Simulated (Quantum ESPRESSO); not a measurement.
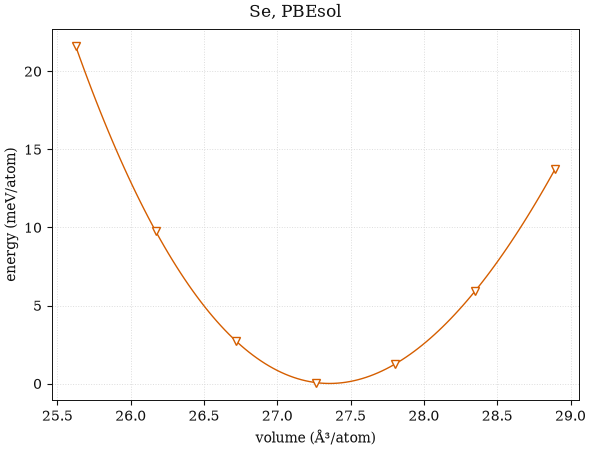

The picture above shows the energy against volume for Se, space group P3_121 (No. 152).

Cell as given: a = 4.366 Å, b = 4.366 Å, c = 4.954 Å, α = 90.00°, β = 90.00°, γ = 120.00°; 3 atoms.

Computed with Quantum ESPRESSO 7.5: plane-wave DFT, no spin polarisation; energies at scaled volumes of the given cell, shape and fractions fixed, counted from the fit's minimum, third-order Birch-Murnaghan fit. Level: PBEsol.

```json
{"setting": "k mesh", "value": "6×6×5"}
{"setting": "occupations", "value": "Fermi–Dirac"}
{"setting": "smearing width", "value": "0.05 eV"}
{"setting": "potentials", "value": "PseudoDojo 0.4.1 SR PBEsol standard"}
{"setting": "wave cutoff", "value": "1170 eV"}
{"setting": "density cutoff", "value": "4680 eV"}
```

Give the values behind the plot as a table.

```tsv
volume (Å³/atom)	energy (meV/atom)
25.63	21.61
26.17	9.76
26.72	2.75
27.26	0.06
27.81	1.26
28.35	5.94
28.90	13.76
```

Limits of the calculation: the atomic fractions, and in a volume scan the shape, are frozen while scaling, which makes layered, chain and framework solids too stiff.

The PBEsol equation of state behind this (3 atoms in its input) took 9.9 min of wall time on one thread of Arm Neoverse V2. Command: `OMP_NUM_THREADS=1 pw.x -in pw.in > pw.out`. The host was shared with other jobs.
